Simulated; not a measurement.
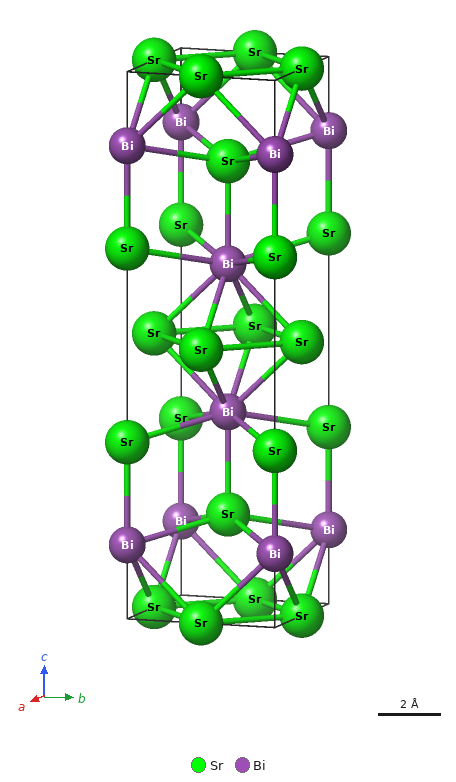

Fig. 1: The starting structure (ball-and-stick view of the cell 2 times as large as that of the calculation, set on its symmetry axes, seen slightly off an axis). Near neighbours in the crystal (not all of them lie inside the picture): Sr has 4 Bi at 3.55 Å and 4 Sr at 3.64 Å; Sr has 5 Bi at 3.40 to 3.72 Å; Bi has 9 Sr at 3.40 to 3.72 Å.

**Sr₂Bi: geometry relaxation**

The run: geometry relaxation of Sr₂Bi (I4/mmm, 6 atoms in the cell). Method and program: DFT PBE, scalar-relativistic, plane waves, PAW, no spin polarisation.

The structure derives from an entry of the Crystallography Open Database. It belongs to a series of runs on one base structure; here: structure reported for this formula (I4/mmm, No. 139).

## Input file
```yaml
crystal:
  lattice:
    - [-2.5717627547, 2.5717627547, 9.0694744073]
    - [2.5717627547, -2.5717627547, 9.0694744073]
    - [2.5717627547, 2.5717627547, -9.0694744073]
  atoms:
    - { symbol: Sr, position: [0.5, 0.0, 0.5] }
    - { symbol: Sr, position: [0.0, 0.5, 0.5] }
    - { symbol: Sr, position: [0.3229063854, 0.3229063854, 0.0] }
    - { symbol: Sr, position: [0.6770936146, 0.6770936146, 0.0] }
    - { symbol: Bi, position: [0.1352697413, 0.1352697413, 0.0] }
    - { symbol: Bi, position: [0.8647302587, 0.8647302587, 0.0] }
basis:
  ecutwfc: 420
kpoints:
  mp_grid: { grid: [10, 10, 10] }
hamiltonian:
  xc: pbe
scf:
  occupations: { method: gaussian, width: 0.1 }
output:
  forces: true
  stress: true
  eigenvalues: true
relax:
  adjacent_minimum: "off"
  f_tol: 0.01
  max_steps: 80
  cell: { stress_tol: 0.05 }
```

Machine: 1 thread of Intel Xeon (Granite Rapids), 176 GiB of memory available, shared host.

Run as:
```bash
dft run input.yaml --threads 1 --pin off --max-ram 2560MiB --backend cpu --events-out ev --progress --plain --runs-dir out
```

## Output
```
basis.fft_grid_basis auto: the FFT boxes are laid along the combinations [[1, 0, 1], [0, 1, 1], [0, 0, 1]] of the cell's own vectors, 5.144, 5.144 and 9.772 Å long. The dense box has 36×36×72 points. Along the cell's own vectors, as sized, it would have 72×72×72, 4.00 times as many. Of the 16 symmetry operations that the crystal satisfies within crystal.symmetry.tolerance (time reversal apart; of a slab, those that keep its plane) the dense box along the cell's own vectors carries 16, and the one as laid loses 12 of those. basis.fft_grid_basis: typed keeps the cell's own vectors: state it where this run's energies or levels are differenced outside the engine with another run's, or held beside a run that keeps those vectors.
Engine: dft, x86_64-unknown-linux-gnu
Pseudopotentials: kind: paw
Pseudopotential: Sr, paw, valence charge 10, recommended cutoff 420 eV (normal), Sr.paw
Pseudopotential: Bi, paw, valence charge 15, recommended cutoff 420 eV (normal), Bi.paw
Functional definition: PBE
  parameter kappa = 0.804
  parameter beta = 0.06672455060314922
  exchange = pbe_x(kappa = kappa, mu = beta*pi^2/3)
  correlation = pbe_c(beta = beta)
Crystal: 6 atoms, lattice volume = 239.941 Å³
Basis set: ecut = 420 eV, 4703 PW (Γ), FFT grids on a1+a3, a2+a3, a3, exchange–correlation on 72×72×144 points (8 copies of the dense FFT grid, shifted against one another)
Bands: 42, of which v1, the nominal top of the filled ones, is band 35 counted from 1 (34 counted from 0)
Symmetry: 16 space group operations
Space group: I4/mmm (ITA 139), of the structure as read, at distance tolerance 6.2e-5 Å
k-points: 102 of 1000
Non-local potential: Sr, projectors of the file, l = 0: 3, l = 1: 2, l = 2: 2
Non-local potential: Bi, projectors of the file, l = 0: 2, l = 1: 2, l = 2: 2, l = 3: 2
PAW form: soft (Blöchl's): semilocal exchange-correlation on the pseudo side does not see the compensation charge
PAW one-centre angular grid: Sr, 110 points (default); XC on 64 Gauss nodes
PAW one-centre angular grid: Bi, 590 points (default); XC on 64 Gauss nodes
Initial density: superposition of atomic densities (neutral atoms: chi_scale 0, normalization atom), corrected by the library's trained network
Initial wavefunctions: pseudopotential atomic-orbital guess
Functional: x = pbe(κ = 0.804, μ = 0.2195149727645171), c = pbe(β = 0.06672455060314922)
SCF iter   1: F=—  HF=-38974.606342 eV  |F-HF|=—  |Δ(HF+E_count)|=         —  Δρ=1.33e-3  dr2=1.12e-2  ethr=1.77e-3  ⟨swp⟩=12.1  Hψ=23229  notcnv=0
preconditioner: auto → Kerker (q_TF=auto, 2.222 Å⁻¹)  [metal: Δε(μ)=0.012 eV  Ē_g=3.278 eV  σ=0.100 eV  W_gap=0.07  n_scr=50 (ndim 8)  ℏωp=9.0 eV  f_vac=0.000  D(μ)=1.92/eV (n_scr^D=2)]
SCF iter   2: F=—  HF=-38974.606507 eV  |F-HF|=—  |Δ(HF+E_count)|=   1.65e-4  Δρ=8.78e-4  dr2=5.58e-3  ethr=1.61e-5  ⟨swp⟩=2.9  Hψ=8762  notcnv=0  defer=3
SCF iter   3: F=—  HF=-38974.605977 eV  |F-HF|=—  |Δ(HF+E_count)|=   5.29e-4  Δρ=3.62e-4  dr2=5.26e-4  ethr=7.97e-6  ⟨swp⟩=2.0  Hψ=7283  notcnv=0  defer=5
SCF iter   4: F=—  HF=-38974.605878 eV  |F-HF|=—  |Δ(HF+E_count)|=   9.94e-5  Δρ=1.66e-4  dr2=2.10e-4  ethr=7.52e-7  ⟨swp⟩=2.3  Hψ=7339  notcnv=0  defer=4
SCF iter   5: F=—  HF=-38974.605856 eV  |F-HF|=—  |Δ(HF+E_count)|=   2.21e-5  Δρ=6.06e-5  dr2=2.75e-5  ethr=3.00e-7  ⟨swp⟩=2.0  Hψ=4623  notcnv=0  defer=5
SCF iter   6: F=—  HF=-38974.606020 eV  |F-HF|=—  |Δ(HF+E_count)|=   1.64e-4  Δρ=1.44e-5  dr2=1.16e-6  ethr=3.93e-8  ⟨swp⟩=2.0  Hψ=4899  notcnv=0  defer=4
SCF iter   7: F=-38974.606020 eV  HF=-38974.606020 eV  |F-HF|=9.44e-9  |Δ(HF+E_count)|=   2.41e-7  Δρ=4.06e-6  dr2=7.05e-8  ethr=1.43e-10  ⟨swp⟩=11.3  Hψ=25920  notcnv=0
SCF 1 converged in 7 iterations: F = -38974.606020 eV  dr2 = 7.05e-8
  greatest PAW one-centre occupation: 0.987 electrons in one spin orbital (limit 2), on the Sr atom at site 1 (counted from 0), in its partial waves of l = 0
relax step   1: F+E_penalty+E_count = -38974.60601993 eV  Δ(F+E_penalty+E_count) = +0.000e0 eV  max|allowed force component| = 9.168e-3 eV/Å  Δτ_max = 0.0000 Å  P = -0.013 GPa  Ω = 239.941 Å³  (7 SCF iters, dr2 threshold 1.00e-7 eV, accepted)
Initial density: handed on by an earlier stage of this run
Initial wavefunctions: pseudopotential atomic-orbital guess (no wavefunctions were taken with the density)
iter 1 solved again at ethr=1.20e-6 eV; its pass at ethr=3.10e-3 eV (dr2=8.43e-4 eV) is discarded
SCF iter   1: F=—  HF=-38974.605855 eV  |F-HF|=—  |Δ(HF+E_count)|=         —  Δρ=4.11e-6  dr2=6.85e-8  ethr=1.20e-6  ⟨swp⟩=4.0  Hψ=35695  notcnv=0
eigensolver tolerance schedule: the retry pair's looser diagonalisation over-reported the residual by 12319.48 of it (diagonalisation noise at an unbounded share of the residual, at the tolerance the schedule requests for it); recorded, not acted on — ethr = c·dr2/N_el stays at c = 1.0e-1
preconditioner: auto → Kerker (q_TF=auto, 2.222 Å⁻¹)  [metal: Δε(μ)=0.016 eV  Ē_g=3.293 eV  σ=0.100 eV  W_gap=0.09  n_scr=50 (ndim 8)  ℏωp=9.0 eV  f_vac=0.000  D(μ)=1.91/eV (n_scr^D=2)]
SCF iter   2: F=—  HF=-38974.606020 eV  |F-HF|=—  |Δ(HF+E_count)|=   1.65e-4  Δρ=3.07e-6  dr2=4.07e-8  ethr=9.78e-11  ⟨swp⟩=3.9  Hψ=11655  notcnv=0
SCF iter   3: F=—  HF=-38974.606020 eV  |F-HF|=—  |Δ(HF+E_count)|=   9.28e-9  Δρ=1.38e-6  dr2=1.22e-8  ethr=5.82e-11  ⟨swp⟩=2.0  Hψ=4944  notcnv=0
SCF iter   4: F=—  HF=-38974.606020 eV  |F-HF|=—  |Δ(HF+E_count)|=   4.34e-9  Δρ=7.87e-7  dr2=3.06e-9  ethr=1.74e-11  ⟨swp⟩=2.0  Hψ=5001  notcnv=0
SCF iter   5: F=—  HF=-38974.606020 eV  |F-HF|=—  |Δ(HF+E_count)|=  4.37e-11  Δρ=3.18e-7  dr2=5.90e-10  ethr=4.38e-12  ⟨swp⟩=2.0  Hψ=4976  notcnv=0
SCF iter   6: F=-38974.606020 eV  HF=-38974.606020 eV  |F-HF|=1.46e-11  |Δ(HF+E_count)|=  8.73e-11  Δρ=5.59e-8  dr2=2.04e-11  ethr=1.00e-12  ⟨swp⟩=6.3  Hψ=19403  notcnv=0
SCF 2 converged in 6 iterations: F = -38974.606020 eV  dr2 = 2.04e-11
relax step   2: F+E_penalty+E_count = -38974.60601994 eV  Δ(F+E_penalty+E_count) = -1.148e-8 eV  max|allowed force component| = 9.132e-3 eV/Å  Δτ_max = 0.0000 Å  P = -0.013 GPa  Ω = 239.941 Å³  stress off target by 2.54e-2 GPa  SCF on the basis re-selected at this cell (its energy is not comparable with the rows above)  (6 SCF iters)
```

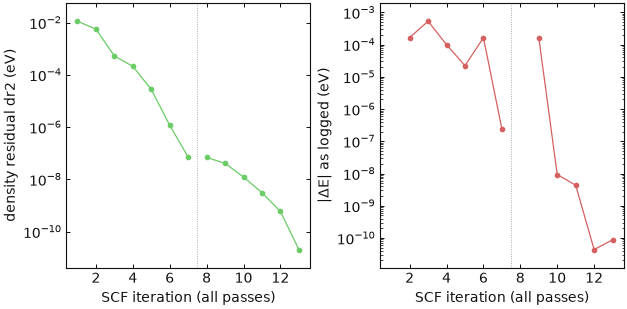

Fig. 2: Convergence of the self-consistent field: density residual dr2 and size of the energy change against the SCF iteration. The dotted lines part the SCF passes of the relaxation: geometry steps, rejected trials and re-solves on a re-selected basis. The passes take 7 and 6 iterations.

```
basis re-selected at this cell: Δ(F+E_penalty+E_count) = -1.148e-8 eV, ΔP = +0.000 GPa vs the last step (what re-selecting the basis moved, of the pressure what is left beyond the Pulay correction that the steps carried, after the strain that the cell walked since its last selection, with what the two solves' SCF thresholds leave and, on support functions, any second-order correction that the steps lacked; it is no measure of the basis error at this ecutwfc). This SCF's stress stands 2.54e-2 GPa from its target on what of the cell is left free (relax.cell.stress_tol is 5.00e-2 GPa) and its largest allowed force component is 9.13e-3 eV/Å (relax.f_tol is 1.00e-2 eV/Å): within both
SCF converged after 6 iterations
Free energy (F): -38974.606020 eV
Harris-Foulkes:  -38974.606020 eV  (|F-HF|=1.46e-11)
Internal energy: -38974.596453 eV  (E = F + TS)
E sigma→0 (E₀):  -38974.601237 eV
Entropy (-TS):   -0.009567 eV (-1.594 meV/atom)
Fermi energy:    7.891524 eV
--- Per-component energies (eV) ---
  E_band       = -688.738631
  E_kinetic    = 1583.631252
  E_local      = -6257.332140  (includes V_loc(G=0)·N_el)
  E_nonlocal   = 1923.257621
  E_hartree    = 1865.409571
  E_xc         = -992.234976
  E_vxc        = -932.549468  (∫ρ·V_xc dr)
  E_paw        = -32106.862804  (= ΣΔE_a)
  E_vpaw       = -736.564202  (= ΣTr[D̂ρ^β])
  E_aug_tail   = -0.000882  (compensation charges beyond the density's cutoff)
  E_ewald      = -4990.464094
  E_smearing   = -0.009567  (= −TS)
  E_closure    = 0.000000  (closes the sum)
  Σ components = -38974.606020   (vs F -38974.606020, Δ=0.00e0)
--- Forces (eV/Å), atoms counted from 1 ---
  atom   1  Sr     0.00000000     0.00000000     0.00000000
  atom   2  Sr     0.00000000     0.00000000    -0.00000000
  atom   3  Sr    -0.00000000     0.00000000     0.00062072
  atom   4  Sr     0.00000000    -0.00000000    -0.00062072
  atom   5  Bi     0.00000000    -0.00000000     0.00913188
  atom   6  Bi     0.00000000     0.00000000    -0.00913188
  max |Σ_I F_I| component: 1.73e-18 eV/Å
--- Stress (GPa, compression-positive) ---
       -0.006322       0.000000      -0.000000
        0.000000      -0.006322       0.000000
       -0.000000       0.000000      -0.025386
  P = ⅓ Tr σ = -0.0127 GPa (-0.127 kbar)
--- Band table (eV; the first three rows and the last of 102) ---
  k-point 0: bands = ["-28.5957", "-28.5909", "-28.2560", "-28.1825", "-14.2667", "-14.2619", "-14.2607", "-14.2607", "-14.2587", "-14.2587", "-14.2580", "-14.2577", "-14.2552", "-14.2533", "-10.6039", "-10.6039", "-10.5995", "-10.5952", "-10.5829", "-10.5829", "-10.4717", "-10.4717", "-10.2857", "-10.1801", "-10.0651", "-10.0651", "-2.6621", "-2.3607", "4.4492", "6.1296", "6.3937", "6.3937", "6.5321", "6.8654", "6.8654", "8.3845", "8.3947", "8.8087", "8.8383", "8.9625", "9.0536", "9.2997"]
  k-point 1: bands = ["-28.5954", "-28.5911", "-28.2525", "-28.1860", "-14.2667", "-14.2620", "-14.2604", "-14.2604", "-14.2590", "-14.2589", "-14.2583", "-14.2579", "-14.2547", "-14.2531", "-10.6176", "-10.6084", "-10.6066", "-10.5814", "-10.5799", "-10.5743", "-10.4797", "-10.4341", "-10.2812", "-10.1849", "-10.1133", "-10.0608", "-2.6199", "-2.3519", "4.5645", "5.8227", "6.1296", "6.2829", "6.4835", "6.5770", "6.9916", "8.5240", "8.6188", "8.9102", "9.1529", "9.1887", "9.2528", "9.3746"]
  k-point 2: bands = ["-28.5946", "-28.5915", "-28.2432", "-28.1951", "-14.2665", "-14.2622", "-14.2601", "-14.2598", "-14.2597", "-14.2592", "-14.2589", "-14.2585", "-14.2535", "-14.2525", "-10.6252", "-10.6234", "-10.6136", "-10.5776", "-10.5714", "-10.5651", "-10.5005", "-10.3288", "-10.2683", "-10.2345", "-10.1972", "-10.0489", "-2.5172", "-2.3383", "4.8762", "5.3646", "5.7385", "6.0636", "6.0691", "6.3702", "7.2568", "8.7219", "8.8139", "8.8776", "9.0691", "9.6363", "9.9455", "10.0024"]
  k-point 101: bands = ["-28.5955", "-28.5911", "-28.2560", "-28.1825", "-14.2644", "-14.2641", "-14.2616", "-14.2616", "-14.2579", "-14.2578", "-14.2578", "-14.2578", "-14.2551", "-14.2534", "-10.6181", "-10.6135", "-10.6135", "-10.5717", "-10.5717", "-10.5687", "-10.4733", "-10.4733", "-10.2946", "-10.1801", "-10.0653", "-10.0653", "-2.5505", "-2.4754", "4.6405", "5.6209", "6.3850", "6.3850", "6.6106", "6.8341", "6.8341", "8.0707", "8.5935", "8.8323", "8.8574", "9.5716", "9.7432", "9.7432"]
--- Relaxed structure (1 steps of the walk, 1 accepted, 1 SCFs on fresh bases) ---
  F+E_penalty+E_count = -38974.60601994 eV   max|allowed force component| = 9.132e-3 eV/Å   (the final SCF, on the basis selected at the relaxed cell)
  cell:  # Å, volume = 239.9407 Å³
    - [-2.5717627547, 2.5717627547, 9.0694744073]
    - [2.5717627547, -2.5717627547, 9.0694744073]
    - [2.5717627547, 2.5717627547, -9.0694744073]
  atoms:
    - { symbol: Sr, position: [0.5, 0.0, 0.5] }
    - { symbol: Sr, position: [0.0, 0.5, 0.5] }
    - { symbol: Sr, position: [0.32290638539999994, 0.32290638539999994, 0.0] }
    - { symbol: Sr, position: [0.6770936145999998, 0.6770936145999998, 0.0] }
    - { symbol: Bi, position: [0.13526974129999997, 0.13526974129999997, 0.0] }
    - { symbol: Bi, position: [0.8647302586999999, 0.8647302586999999, 0.0] }
```

## Trajectory as extended XYZ (Å, eV, eV/Å), 2 frames, from step=1 to step=2
```
6
Lattice="-2.5718 2.5718 9.0695 2.5718 -2.5718 9.0695 2.5718 2.5718 -9.0695" Properties=species:S:1:pos:R:3:forces:R:3 step=1 energy=-38974.60602 pressure_GPa=-0.01
Sr    0.0000    2.5718    0.0000    0.0000   0.0000   0.0000
Sr    2.5718    0.0000    0.0000    0.0000   0.0000   0.0000
Sr    0.0000    0.0000    5.8572    0.0000   0.0000   0.0006
Sr    0.0000    0.0000   12.2818    0.0000   0.0000  -0.0006
Bi    0.0000    0.0000    2.4537    0.0000   0.0000   0.0092
Bi    0.0000    0.0000   15.6853    0.0000   0.0000  -0.0092
6
Lattice="-2.5718 2.5718 9.0695 2.5718 -2.5718 9.0695 2.5718 2.5718 -9.0695" Properties=species:S:1:pos:R:3:forces:R:3 step=2 energy=-38974.60602 pressure_GPa=-0.01
Sr    0.0000    2.5718    0.0000    0.0000   0.0000   0.0000
Sr    2.5718    0.0000    0.0000    0.0000   0.0000   0.0000
Sr    0.0000    0.0000    5.8572    0.0000   0.0000   0.0006
Sr    0.0000    0.0000   12.2818    0.0000   0.0000  -0.0006
Bi    0.0000    0.0000    2.4537    0.0000   0.0000   0.0091
Bi    0.0000    0.0000   15.6853    0.0000   0.0000  -0.0091
```

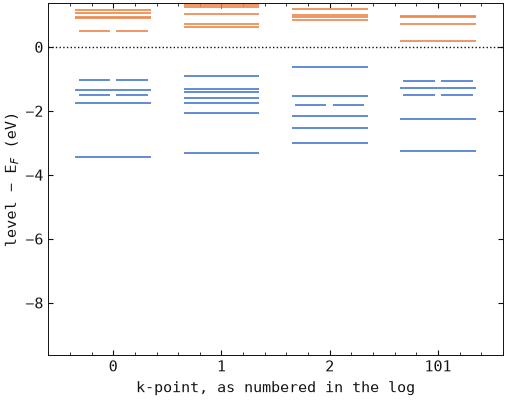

Fig. 3: Kohn–Sham levels near the Fermi level (dotted) at the few k-points that the log prints; levels within 0.02 eV of each other stand side by side. The system is metallic on the full mesh.

## Summary

```csv
quantity,value
outcome,converged
space group (tolerance 0.01 Å),I4/mmm (139)
electrons treated,70
free energy,−38974.6060 eV
Fermi energy,7.892 eV
gap on the k-point mesh,none (metallic)
pressure,−0.01 GPa
final volume,239.94 Å³
largest force (length of the vector) at the end,0.009 eV/Å
final cell,"a = 9.772 Å, b = 9.772 Å, c = 9.772 Å, α = 149.48°, β = 149.48°, γ = 43.70°"
wall time,1.8 min
peak memory,0.95 GiB
```

## Notes

Spin–orbit coupling is left out, which matters for Bi.
